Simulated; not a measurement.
Co: single-point calculation

Co (Fm-3m, 1 atom in the cell), computed with DFT PBE, scalar-relativistic, plane waves, PAW, spin-polarised.

The structure was made by swapping elements on the sites of another compound; it need not be a known phase. It belongs to a series of runs on one base structure; here: Rh -> Co on all its sites. Figures and captions count atoms from 1; the log counts them from 0 in places.

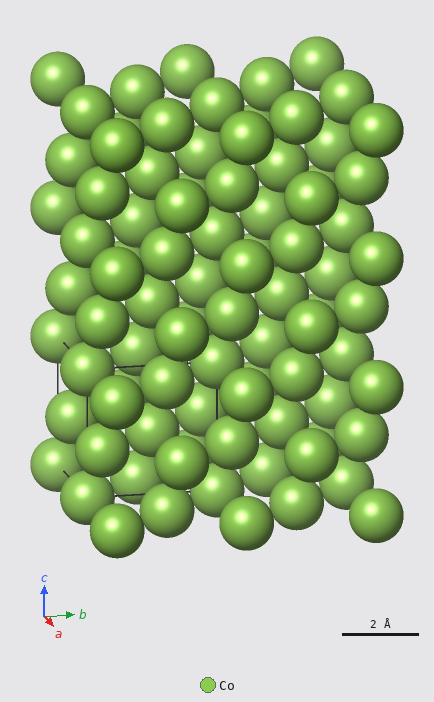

The structure as given in the input (spheres-only view of the cell 4 times as large as that of the calculation, set on its symmetry axes, repeated 2 × 2 × 3, seen slightly off an axis). An atom can appear more than once, as a periodic image.

**Key numbers**

- outcome: converged
- space group (tolerance 0.01 Å): Fm-3m (225)
- electrons treated: 17
- free energy: −5126.1454 eV
- Fermi energy: 18.418 eV
- gap on the k-point mesh: none (metallic)
- net moment of the cell: 1.70 μB
- integrated absolute moment: 1.84 μB
- pressure: −1.63 GPa
- largest force (length of the vector): under 0.001 eV/Å
- hardware: 1 thread of Arm Neoverse V1, 24 GiB of memory available, shared host
- wall time: 1.4 s
- peak memory: 0.24 GiB

**The input**
```yaml
crystal:
  lattice:
    - [0.0, 1.7667297292, 1.7667297292]
    - [1.7667297292, 0.0, 1.7667297292]
    - [1.7667297292, 1.7667297292, 0.0]
  atoms:
    - { symbol: Co, position: [0.0, 0.0, 0.0], spin: 3.0 }
basis:
  ecutwfc: 420
kpoints:
  mp_grid: { grid: [8, 8, 8] }
hamiltonian:
  xc: pbe
scf:
  occupations: { method: gaussian, width: 0.1 }
  lower_state_search: "off"
output:
  forces: true
  stress: true
  eigenvalues: true
  populations: true
magnetization:
  spin_polarized: true
```

Launched with:
```bash
dft run input.yaml --threads 1 --pin off --max-ram 2560MiB --backend cpu --events-out ev --progress --plain --runs-dir out
```

**Log**
```
Engine: dft, aarch64-unknown-linux-gnu
Pseudopotentials: kind: paw
Pseudopotential: Co, paw, valence charge 17, recommended cutoff 420 eV (normal), Co.paw
Functional definition: PBE
  parameter kappa = 0.804
  parameter beta = 0.06672455060314922
  exchange = pbe_x(kappa = kappa, mu = beta*pi^2/3)
  correlation = pbe_c(beta = beta)
Crystal: 1 atoms, lattice volume = 11.029 Å³
Basis set: ecut = 420 eV, 181 PW (Γ), exchange–correlation on 36×36×36 points (8 copies of the dense FFT grid, shifted against one another)
Bands: 14, of which v1, the nominal top of the filled ones, is band 9 counted from 1 (8 counted from 0)
Symmetry: 48 space group operations
Space group: Fm-3m (ITA 225), of the structure as read, at distance tolerance 2.2e-5 Å
Magnetic group: BNS 225.116 (UNI 1618), of the structure as read, at distance tolerance 2.2e-5 Å
k-points: 29 of 512
Non-local potential: Co, projectors of the file, l = 0: 3, l = 1: 2, l = 2: 3, l = 3: 1
PAW form: soft (Blöchl's): semilocal exchange-correlation on the pseudo side does not see the compensation charge
PAW one-centre angular grid: Co, 590 points (default); XC on 64 Gauss nodes
Initial density: superposition of atomic densities (chi_scale 0.1, normalization cell)
Starting moments: Σ|m| = 3 μB on 1 of 1 site
Initial wavefunctions: pseudopotential atomic-orbital guess
Functional: x = pbe(κ = 0.804, μ = 0.2195149727645171), c = pbe(β = 0.06672455060314922)
iter 1 solved again at ethr=9.08e-4 eV; its pass at ethr=3.10e-3 eV (dr2=1.54e-1 eV) is discarded
SCF iter   1: F=—  HF=-5125.883617 eV  |F-HF|=—  |Δ(HF+E_count)|=         —  Δρ=1.35e-1 (↑1.35e-1 ↓9.16e-2)  dr2=1.54e-1  dr2_m=1.28e0  M=1.825 μB ∫|m|=1.949 μB  β_m=0.30  ethr=9.08e-4  ⟨swp⟩=1.0  Hψ=5194  notcnv=0
Mixer restart at iter 1: flushing history
preconditioner: auto → none  [metal: Δε(μ)=0.024 eV  Ē_g=15.832 eV  σ=0.100 eV  W_gap=0.14  n_scr=0 (ndim 8)  ℏωp=33.5 eV  f_vac=0.000  D(μ)=1.57/eV (n_scr^D=26)]
spin-set hold released at iteration 1 (the charge has settled, or the pull on large starting moments outlasts its swing): the magnetisation degrees of freedom join the quasi-Newton model from the next iteration; the mixer history was flushed
SCF iter   2: F=—  HF=-5125.989255 eV  |F-HF|=—  |Δ(HF+E_count)|=   1.06e-1  Δρ=9.24e-2 (↑8.50e-2 ↓9.24e-2)  dr2=6.58e-3  dr2_m=7.94e-1  M=1.744 μB ∫|m|=1.885 μB  β_m=0.65  ethr=9.08e-4  ⟨swp⟩=2.6  Hψ=1341  notcnv=0
SCF iter   3: F=—  HF=-5126.626469 eV  |F-HF|=—  |Δ(HF+E_count)|=   6.37e-1  Δρ=1.04e-1 (↑1.04e-1 ↓8.48e-2)  dr2=2.08e0  dr2_m=1.07e-2  M=1.699 μB ∫|m|=1.849 μB  β_m=0.65  ethr=3.87e-5  ⟨swp⟩=3.2  Hψ=2356  notcnv=0  defer=13
SCF iter   4: F=—  HF=-5126.141430 eV  |F-HF|=—  |Δ(HF+E_count)|=   4.85e-1  Δρ=1.88e-2 (↑1.88e-2 ↓1.22e-2)  dr2=3.24e-3  dr2_m=2.36e-2  M=1.699 μB ∫|m|=1.840 μB  β_m=0.64  ethr=3.87e-5  ⟨swp⟩=3.5  Hψ=2505  notcnv=0  defer=44
SCF iter   5: F=—  HF=-5126.144875 eV  |F-HF|=—  |Δ(HF+E_count)|=   3.45e-3  Δρ=2.50e-3 (↑4.10e-4 ↓2.50e-3)  dr2=1.84e-4  dr2_m=1.66e-4  M=1.699 μB ∫|m|=1.843 μB  β_m=0.82  ethr=1.90e-5  ⟨swp⟩=1.3  Hψ=1037  notcnv=0  defer=42
SCF iter   6: F=—  HF=-5126.145361 eV  |F-HF|=—  |Δ(HF+E_count)|=   4.86e-4  Δρ=1.81e-3 (↑1.08e-3 ↓1.81e-3)  dr2=4.34e-5  dr2_m=2.07e-4  M=1.699 μB ∫|m|=1.843 μB  β_m=0.76  ethr=1.08e-6  ⟨swp⟩=2.1  Hψ=1258  notcnv=0  defer=42
SCF iter   7: F=—  HF=-5126.145394 eV  |F-HF|=—  |Δ(HF+E_count)|=   3.35e-5  Δρ=9.72e-4 (↑4.39e-4 ↓9.72e-4)  dr2=2.27e-5  dr2_m=4.84e-5  M=1.699 μB ∫|m|=1.843 μB  β_m=0.88  ethr=2.55e-7  ⟨swp⟩=1.0  Hψ=764  notcnv=0  defer=42
SCF iter   8: F=—  HF=-5126.145399 eV  |F-HF|=—  |Δ(HF+E_count)|=   4.74e-6  Δρ=1.49e-4 (↑9.90e-5 ↓1.49e-4)  dr2=2.20e-7  dr2_m=1.54e-6  M=1.699 μB ∫|m|=1.843 μB  β_m=0.94  ethr=1.34e-7  ⟨swp⟩=1.8  Hψ=913  notcnv=0  defer=42
iter 9 did not close the SCF: its close was put off for a magnetic moment that had not settled (scf_convergence_deferred on its scf_iter line)
SCF iter   9: F=-5126.145399 eV  HF=-5126.145399 eV  |F-HF|=2.98e-9  |Δ(HF+E_count)|=   1.90e-7  Δρ=1.79e-5 (↑1.79e-5 ↓1.52e-5)  dr2=3.10e-10  dr2_m=2.74e-8  M=1.699 μB ∫|m|=1.843 μB  β_m=0.97  ethr=5.88e-10  ⟨swp⟩=6.7  Hψ=3084  notcnv=0
SCF iter  10: F=-5126.145399 eV  HF=-5126.145399 eV  |F-HF|=3.64e-11  |Δ(HF+E_count)|=   3.27e-9  Δρ=2.09e-6 (↑6.22e-7 ↓2.09e-6)  dr2=1.18e-10  dr2_m=1.69e-10  M=1.699 μB ∫|m|=1.843 μB  ethr=1.83e-12  ⟨swp⟩=1.0  Hψ=2196  notcnv=0
SCF 1 converged in 10 iterations: F = -5126.145399 eV  dr2 = 1.18e-10
  greatest PAW one-centre occupation: 1.001 electrons in one spin orbital (limit 2), on the Co atom at site 0 (counted from 0), in its partial waves of l = 1
```

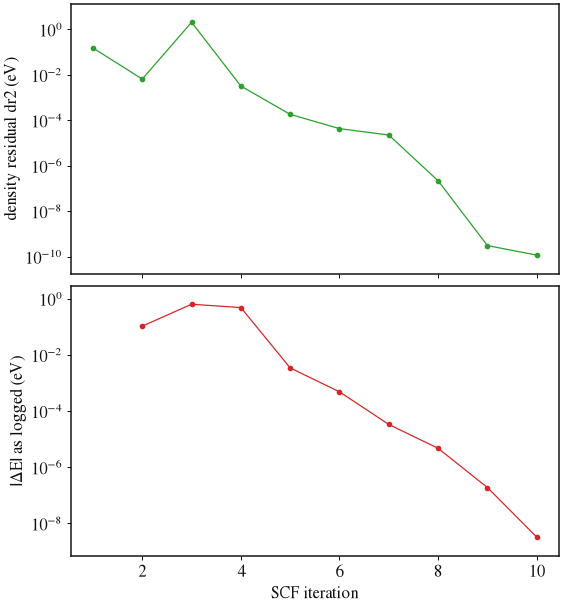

Convergence of the self-consistent field: density residual dr2 and size of the energy change against the SCF iteration. The residual comes down, with one marked jump up, by a factor of about 300, at step 3.

```
SCF converged after 10 iterations
Magnetization: 1.6992 μB (9.3496 up, 7.6504 down)
Absolute magnetization: 1.8430 μB (∫|ρ↑−ρ↓|, with the PAW one-centre terms)
Spin contamination: 0.0263 ħ² per cell (⟨S²⟩ above its minimum at these occupations)
Per-site moments (μB) at R_I (Å): [(1.76525954401275, 1.0306449219339842)]
Free energy (F): -5126.145399 eV
Harris-Foulkes:  -5126.145399 eV  (|F-HF|=3.64e-11)
Internal energy: -5126.139049 eV  (E = F + TS)
E sigma→0 (E₀):  -5126.142224 eV
Entropy (-TS):   -0.006351 eV (-6.351 meV/atom)
Fermi energy:    18.418357 eV
--- Per-component energies (eV) ---
  E_band       = -250.064774
  E_kinetic    = 452.991031
  E_local      = -2854.968394  (includes V_loc(G=0)·N_el)
  E_nonlocal   = 454.091971
  E_hartree    = 1195.491138
  E_xc         = -158.841445
  E_vxc        = -204.961206  (∫ρ·V_xc dr)
  E_paw        = -1515.015046  (= ΣΔE_a)
  E_vpaw       = -488.201257  (= ΣTr[D̂ρ^β])
  E_aug_tail   = 0.000075  (compensation charges beyond the density's cutoff)
  E_ewald      = -2699.888379
  E_smearing   = -0.006351  (= −TS)
  E_closure    = -0.000000  (closes the sum)
  Σ components = -5126.145399   (vs F -5126.145399, Δ=0.00e0)
--- Forces (eV/Å), atoms counted from 1 ---
  atom   1  Co    -0.00000000     0.00000000    -0.00000000
  max |Σ_I F_I| component: 1.40e-31 eV/Å
--- Stress (GPa, compression-positive) ---
       -1.632160      -0.000000      -0.000000
       -0.000000      -1.632160      -0.000000
       -0.000000      -0.000000      -1.632160
  P = ⅓ Tr σ = -1.6322 GPa (-16.322 kbar)
--- Band table (eV; the first three rows and the last of 58) ---
  k-point 0 ↑: bands = ["-77.7841", "-40.8615", "-40.8615", "-40.8615", "9.3801", "15.7027", "15.7027", "15.7027", "16.6820", "16.6820", "41.0896", "45.2006", "45.2006", "45.2006"]
  k-point 1 ↑: bands = ["-77.7769", "-40.9064", "-40.8678", "-40.8678", "9.9849", "15.5484", "15.8276", "15.8276", "16.6426", "16.6426", "38.7356", "42.2638", "44.3414", "44.3414"]
  k-point 2 ↑: bands = ["-77.7588", "-41.0138", "-40.8830", "-40.8830", "11.5798", "15.3810", "15.8574", "15.8574", "16.8534", "16.8534", "32.7628", "41.3020", "43.3594", "43.3594"]
  k-point 28 ↓: bands = ["-75.5688", "-38.9727", "-38.9727", "-38.8803", "15.4326", "16.3120", "16.3120", "18.6374", "19.7400", "26.7084", "26.7084", "29.0448", "30.2175", "48.0757"]
--- Löwdin populations: 1 site ---
  site symbol       q [e]    m [muB]
     0     Co     16.7685     1.7638
  spilling = 0.013617 (of n_electrons = 17.000000)
```

**File populations.tsv**
```
# site	symbol	l	j	q_up	q_dn
# orbitals = lowdin
# n_electrons = 17.000000
# spilling = 0.013617
0	Co	0_3S	-	0.993864	0.994105
0	Co	0_4S	-	0.470270	0.492720
0	Co	1_3P	-	2.998931	2.998680
0	Co	2_3D	-	4.803097	3.016851
```

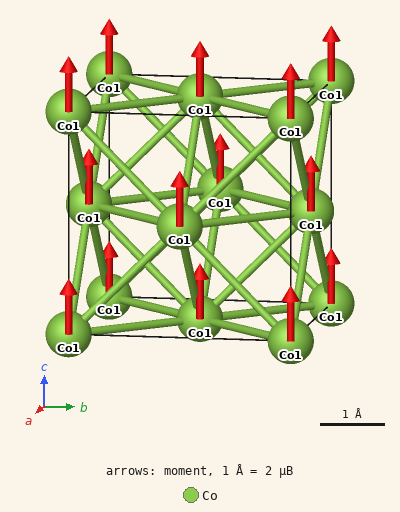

Magnetic moments of the sites as red arrows (ball-and-stick view of the cell 4 times as large as that of the calculation, set on its symmetry axes, seen slightly off an axis; atoms are numbered from 1 in the order of the input); small moments hardly show. The run is collinear, so the axis drawn is arbitrary. Site moments: Co1 (1.77 μB). They are counted near the atoms and needn't add up to the moment of the cell.
